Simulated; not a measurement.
**Single-point calculation of Zr₂O**

System: Zr₂O (6 atoms in the cell).
Method: DFT PBEsol, scalar-relativistic, plane waves, PAW, no spin polarisation.

The structure was made by swapping elements on the sites of another compound; it need not be a known phase. It belongs to a series of runs on one base structure; here: N -> O on all its sites. Figures and captions count atoms from 1; the log counts them from 0 in places.

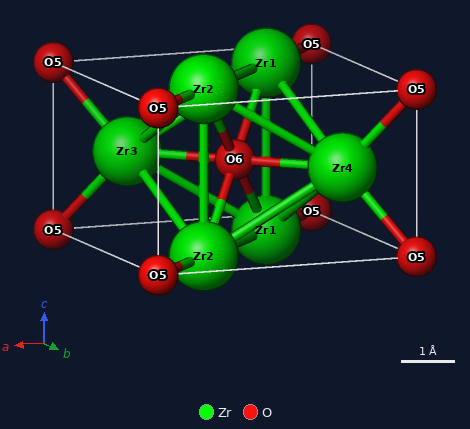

The structure as given in the input (ball-and-stick view of the cell of the calculation, seen at an oblique angle; atoms are numbered from 1 in the order of the input). An atom can appear more than once, as a periodic image. Near neighbours in the periodic cell (some may lie outside the picture): Zr has 3 O at 2.23 Å and 11 Zr at 3.07 to 3.25 Å; O has 6 Zr at 2.23 Å.

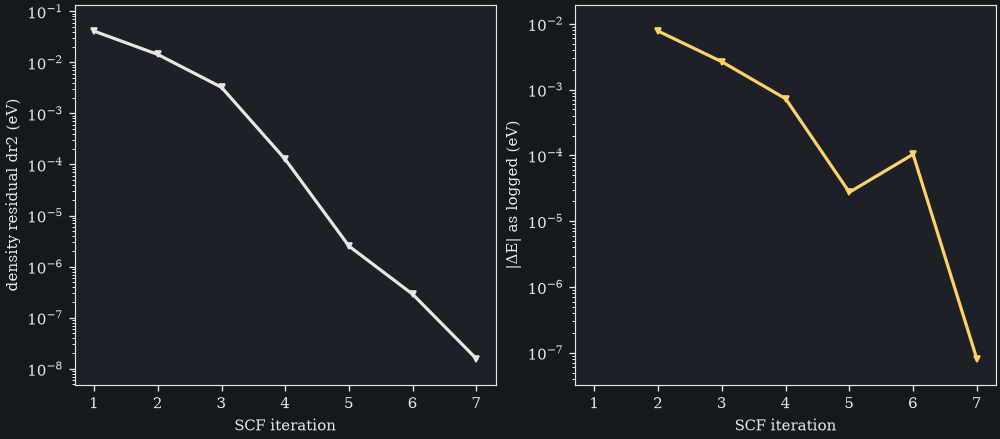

Convergence of the self-consistent field: density residual dr2 and size of the energy change against the SCF iteration. The residual falls at every step.

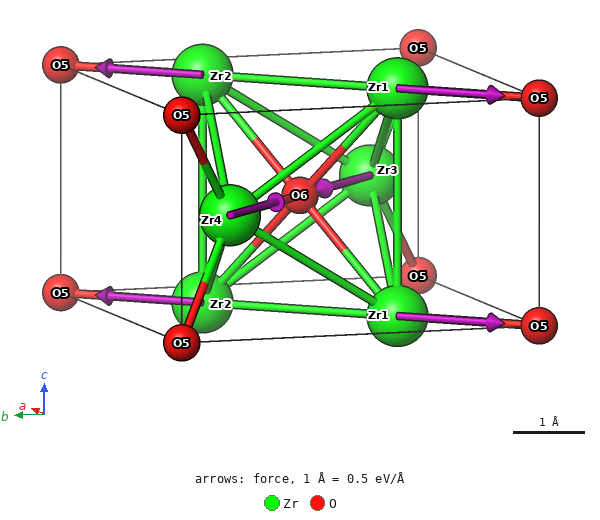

Forces on the atoms as pink arrows (ball-and-stick view of the cell of the calculation, seen at an oblique angle; atoms are numbered from 1 in the order of the input). The largest act on all 4 Zr atoms (0.85 eV/Å). The geometry is not a stationary point of this energy.

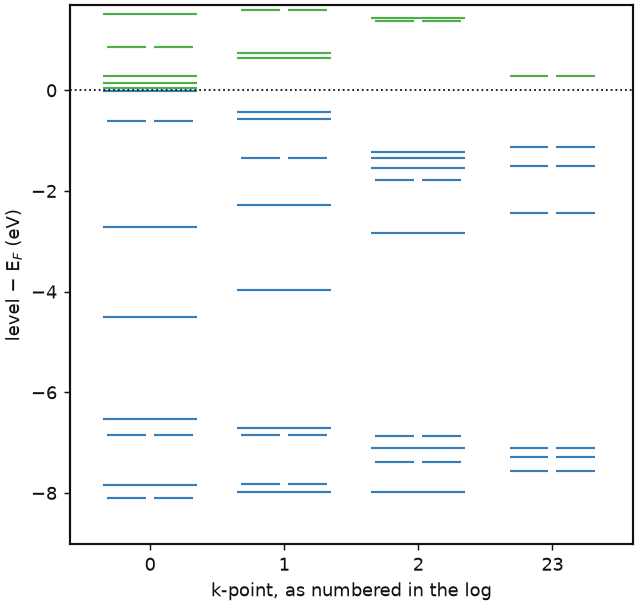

Kohn–Sham levels near the Fermi level (dotted) at the few k-points that the log prints; levels within 0.02 eV of each other stand side by side. The system is metallic on the full mesh.

The input that produced these results follows, with the program's output.

**Input**
```yaml
crystal:
  lattice:
    - [5.3266981075, 0.0, 0.0]
    - [0.0, 5.3266981075, 0.0]
    - [0.0, 0.0, 3.2462041456]
  atoms:
    - { symbol: Zr, position: [0.2962523363, 0.2962523363, 0.0] }
    - { symbol: Zr, position: [0.7037476637, 0.7037476637, 0.0] }
    - { symbol: Zr, position: [0.7962523363, 0.2037476637, 0.5] }
    - { symbol: Zr, position: [0.2037476637, 0.7962523363, 0.5] }
    - { symbol: O, position: [0.0, 0.0, 0.0] }
    - { symbol: O, position: [0.5, 0.5, 0.5] }
basis:
  ecutwfc: 420
kpoints:
  mp_grid: { grid: [4, 4, 6] }
hamiltonian:
  xc: pbesol
scf:
  occupations: { method: gaussian, width: 0.1 }
output:
  forces: true
  stress: true
  eigenvalues: true
```

Run as:
```bash
dft run input.yaml --threads 1 --pin off --max-ram 2560MiB --backend cpu --events-out ev --progress --plain --runs-dir out
```

**What the program printed**
```
Engine: dft, x86_64-unknown-linux-gnu
Pseudopotentials: kind: paw
Pseudopotential: Zr, paw, valence charge 12, recommended cutoff 420 eV (normal), Zr.paw
Pseudopotential: O, paw, valence charge 6, recommended cutoff 420 eV (normal), O.paw
Functional definition: PBEsol
  exchange = pbesol_x
  correlation = pbesol_c
Crystal: 6 atoms, lattice volume = 92.107 Å³
Basis set: ecut = 420 eV, 1819 PW (Γ), exchange–correlation on 72×72×48 points (8 copies of the dense FFT grid, shifted against one another)
Bands: 36, of which v1, the nominal top of the filled ones, is band 30 counted from 1 (29 counted from 0)
Symmetry: 16 space group operations
Space group: P42/mnm (ITA 136), of the structure as read, at distance tolerance 4.5e-5 Å
k-points: 24 of 96
Non-local potential: Zr, projectors of the file, l = 0: 3, l = 1: 2, l = 2: 2, l = 3: 2
Non-local potential: O, projectors of the file, l = 0: 2, l = 1: 2, l = 2: 1
PAW form: soft (Blöchl's): semilocal exchange-correlation on the pseudo side does not see the compensation charge
PAW frozen core: Zr, regenerated for the run's functional, and the local potential with it (the file was generated under x = pbe(κ = 0.804, μ = 0.2195149727645171), c = pbe(β = 0.06672455060314922))
PAW frozen core: O, regenerated for the run's functional, and the local potential with it (the file was generated under x = pbe(κ = 0.804, μ = 0.2195149727645171), c = pbe(β = 0.06672455060314922))
PAW one-centre angular grid: Zr, 590 points (default); XC on 64 Gauss nodes
PAW one-centre angular grid: O, 110 points (default); XC on 64 Gauss nodes
Initial density: superposition of atomic densities (neutral atoms: chi_scale 0, normalization atom), corrected by the library's trained network
Initial wavefunctions: pseudopotential atomic-orbital guess
Functional: x = pbesol(κ = 0.804, μ = 0.12345679012345678), c = pbesol(β = 0.046)
SCF iter   1: F=—  HF=-17642.285761 eV  |F-HF|=—  |Δ(HF+E_count)|=         —  Δρ=8.36e-3  dr2=4.10e-2  ethr=1.77e-3  ⟨swp⟩=4.8  Hψ=3287  notcnv=0
preconditioner: auto → Kerker (q_TF=auto, 2.540 Å⁻¹)  [metal: Δε(μ)=0.100 eV  Ē_g=5.983 eV  σ=0.100 eV  W_gap=0.44  n_scr=22 (ndim 8)  ℏωp=19.0 eV  f_vac=0.000  D(μ)=4.40/eV (n_scr^D=38)]
SCF iter   2: F=—  HF=-17642.278013 eV  |F-HF|=—  |Δ(HF+E_count)|=   7.75e-3  Δρ=4.42e-3  dr2=1.43e-2  ethr=6.84e-5  ⟨swp⟩=1.2  Hψ=1084  notcnv=0
SCF iter   3: F=—  HF=-17642.275360 eV  |F-HF|=—  |Δ(HF+E_count)|=   2.65e-3  Δρ=2.02e-3  dr2=3.25e-3  ethr=2.39e-5  ⟨swp⟩=2.0  Hψ=1126  notcnv=0
SCF iter   4: F=—  HF=-17642.274633 eV  |F-HF|=—  |Δ(HF+E_count)|=   7.27e-4  Δρ=3.94e-4  dr2=1.26e-4  ethr=5.42e-6  ⟨swp⟩=2.0  Hψ=1120  notcnv=0
SCF iter   5: F=—  HF=-17642.274606 eV  |F-HF|=—  |Δ(HF+E_count)|=   2.75e-5  Δρ=6.18e-5  dr2=2.52e-6  ethr=2.10e-7  ⟨swp⟩=3.0  Hψ=1588  notcnv=0
SCF iter   6: F=—  HF=-17642.274501 eV  |F-HF|=—  |Δ(HF+E_count)|=   1.04e-4  Δρ=1.33e-5  dr2=2.87e-7  ethr=4.20e-9  ⟨swp⟩=2.4  Hψ=1504  notcnv=0
SCF iter   7: F=-17642.274501 eV  HF=-17642.274501 eV  |F-HF|=9.00e-9  |Δ(HF+E_count)|=   8.08e-8  Δρ=3.58e-6  dr2=1.56e-8  ethr=1.67e-10  ⟨swp⟩=7.5  Hψ=3091  notcnv=0
SCF 1 converged in 7 iterations: F = -17642.274501 eV  dr2 = 1.56e-8
  greatest PAW one-centre occupation: 0.996 electrons in one spin orbital (limit 2), on the Zr atom at site 3 (counted from 0), in its partial waves of l = 0
SCF converged after 7 iterations
Free energy (F): -17642.274501 eV
Harris-Foulkes:  -17642.274501 eV  (|F-HF|=9.00e-9)
Internal energy: -17642.251017 eV  (E = F + TS)
E sigma→0 (E₀):  -17642.262759 eV
Entropy (-TS):   -0.023484 eV (-3.914 meV/atom)
Fermi energy:    16.245806 eV
--- Per-component energies (eV) ---
  E_band       = -258.132139
  E_kinetic    = 1696.858525
  E_local      = -2939.137031  (includes V_loc(G=0)·N_el)
  E_nonlocal   = 421.032057
  E_hartree    = 958.497250
  E_xc         = -793.450431
  E_vxc        = -956.397588  (∫ρ·V_xc dr)
  E_paw        = -11905.153513  (= ΣΔE_a)
  E_vpaw       = -397.491357  (= ΣTr[D̂ρ^β])
  E_aug_tail   = 0.005006  (compensation charges beyond the density's cutoff)
  E_ewald      = -5081.636338
  E_core_change = 0.733458  (= ΣΔE_core)
  E_smearing   = -0.023484  (= −TS)
  E_closure    = -0.000000  (closes the sum)
  Σ components = -17642.274501   (vs F -17642.274501, Δ=0.00e0)
--- Forces (eV/Å), atoms counted from 1 ---
  atom   1  Zr    -0.60415046    -0.60415046    -0.00000000
  atom   2  Zr     0.60415046     0.60415046     0.00000000
  atom   3  Zr    -0.60415046     0.60415046    -0.00000000
  atom   4  Zr     0.60415046    -0.60415046     0.00000000
  atom   5  O      0.00000000    -0.00000000     0.00000000
  atom   6  O     -0.00000000    -0.00000000    -0.00000000
  max |Σ_I F_I| component: 1.11e-16 eV/Å
--- Stress (GPa, compression-positive) ---
        3.170080      -0.000000      -0.000000
       -0.000000       3.170080       0.000000
       -0.000000       0.000000       3.300503
  P = ⅓ Tr σ = 3.2136 GPa (32.136 kbar)
--- Band table (eV; the first three rows and the last of 24) ---
  k-point 0: bands = ["-32.8672", "-32.6892", "-32.6892", "-32.6192", "-12.3927", "-11.1973", "-11.1973", "-11.1604", "-10.8782", "-10.8119", "-10.5553", "-10.5553", "-10.4103", "-10.4003", "-10.4003", "-10.2689", "-5.1231", "-3.6153", "8.1544", "8.1544", "8.4002", "9.3898", "9.3898", "9.7089", "11.7452", "13.5293", "15.6417", "15.6417", "16.2249", "16.2832", "16.3928", "16.5317", "17.0998", "17.0998", "17.7694", "17.9860"]
  k-point 1: bands = ["-32.8392", "-32.6780", "-32.6780", "-32.6239", "-12.2879", "-11.1350", "-11.1350", "-11.0914", "-10.9957", "-10.8630", "-10.7001", "-10.7001", "-10.6607", "-10.4294", "-10.4294", "-10.3175", "-4.9634", "-3.6751", "8.2648", "8.4239", "8.4239", "9.4004", "9.4004", "9.5446", "12.2807", "13.9700", "14.9034", "14.9034", "15.6698", "15.8123", "16.8890", "16.9792", "17.8358", "17.8358", "18.1627", "18.4249"]
  k-point 2: bands = ["-32.7706", "-32.6557", "-32.6557", "-32.6456", "-12.0231", "-11.2385", "-11.1692", "-10.9888", "-10.9888", "-10.9603", "-10.9603", "-10.9463", "-10.9085", "-10.5287", "-10.5287", "-10.4596", "-4.6250", "-3.8935", "8.2691", "8.8621", "8.8621", "9.1409", "9.3745", "9.3745", "13.4130", "14.4668", "14.4668", "14.7015", "14.9034", "15.0217", "17.6163", "17.6163", "17.6923", "18.2541", "18.2959", "19.1177"]
  k-point 23: bands = ["-32.6913", "-32.6913", "-32.6491", "-32.6491", "-11.9814", "-11.9814", "-11.3512", "-11.3512", "-10.8410", "-10.8410", "-10.7696", "-10.7696", "-10.5840", "-10.5840", "-10.4499", "-10.4499", "-4.3244", "-4.3244", "8.6736", "8.6736", "8.9588", "8.9588", "9.1463", "9.1463", "13.8145", "13.8145", "14.7513", "14.7513", "15.1215", "15.1215", "16.5345", "16.5345", "18.2674", "18.2674", "18.8874", "18.8874"]
```

**Summary**

```json
{"quantity": "outcome", "value": "converged"}
{"quantity": "space group (tolerance 0.01 Å)", "value": "P4₂/mnm (136)"}
{"quantity": "electrons treated", "value": "60"}
{"quantity": "free energy", "value": "−17642.2745 eV"}
{"quantity": "Fermi energy", "value": "16.246 eV"}
{"quantity": "gap on the k-point mesh", "value": "none (metallic)"}
{"quantity": "pressure", "value": "3.21 GPa"}
{"quantity": "largest force (length of the vector)", "value": "0.854 eV/Å"}
{"quantity": "hardware", "value": "1 thread of Intel Xeon (Granite Rapids), 192 GiB of memory available, shared host"}
{"quantity": "wall time", "value": "2.5 s"}
{"quantity": "peak memory", "value": "0.4 GiB"}
```
